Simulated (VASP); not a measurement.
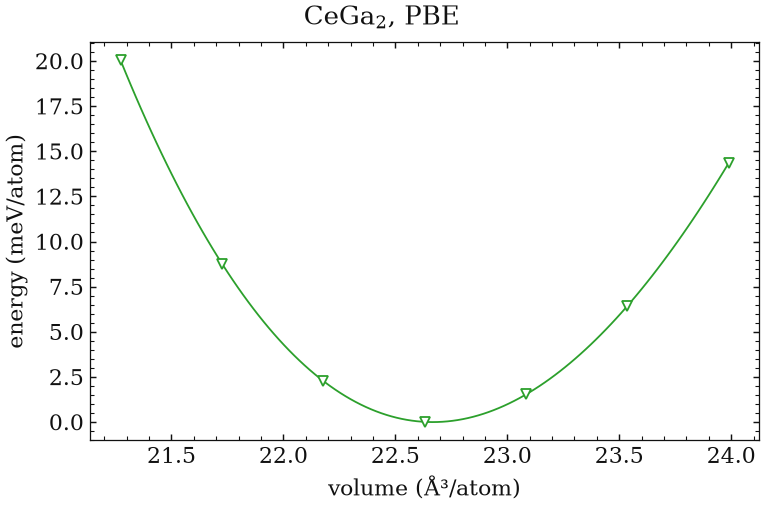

The plot gives the computed energy against volume for CeGa₂, space group P6/mmm (No. 191).

Starting cell:
```cif
data_structure
_symmetry_space_group_name_H-M 'P 1'
_symmetry_Int_Tables_number 1
_cell_length_a 4.2507
_cell_length_b 4.2507
_cell_length_c 4.3388
_cell_angle_alpha 90.000
_cell_angle_beta 90.000
_cell_angle_gamma 120.000
_cell_volume 67.89
loop_
_atom_site_label
_atom_site_type_symbol
_atom_site_fract_x
_atom_site_fract_y
_atom_site_fract_z
_atom_site_occupancy
Ce1 Ce 0.00000 0.00000 0.00000 1
Ga1 Ga 0.33333 0.66667 0.50000 1
Ga2 Ga 0.66667 0.33333 0.50000 1
```

Computed with VASP 6.6.1: plane-wave DFT, collinear spins; energies at scaled volumes of the given cell, shape and fractions fixed, counted from the fit's minimum, third-order Birch-Murnaghan fit. Level: PBE, collinear spin.

| setting | value |
| --- | --- |
| k mesh | 7×7×6 |
| occupations | Fermi–Dirac |
| smearing width | 0.05 eV |
| potentials | VASP PAW PBE potentials, recommended |
| wave cutoff | 520 eV |

From this curve and the settings, what does the calculation give for the pressure at the same points?

The pressure falls from 4.81 GPa at volume 21.27 Å³/atom to −3.36 GPa at 23.99 Å³/atom, and changes sign near 22.64 Å³/atom.

| volume (Å³/atom) | pressure (GPa) |
| --- | --- |
| 21.27 | 4.81 |
| 21.73 | 3.02 |
| 22.18 | 1.45 |
| 22.63 | 0.03 |
| 23.08 | −1.23 |
| 23.54 | −2.37 |
| 23.99 | −3.36 |

Limits of the calculation: may lie on a higher state; the atomic fractions, and in a volume scan the shape, are frozen while scaling, which makes layered, chain and framework solids too stiff.

Wall times with 3 atoms in the input: PBE equation of state (7 runs), 81 s to 11 min each; PBE single point, 94 s. They ran on one MPI rank of Intel Xeon 6975P-C (Granite Rapids). Launch command: `mpirun -np 1 vasp_std > vasp.out`. Each time covers all that its run computed. The hosts were shared with other jobs.
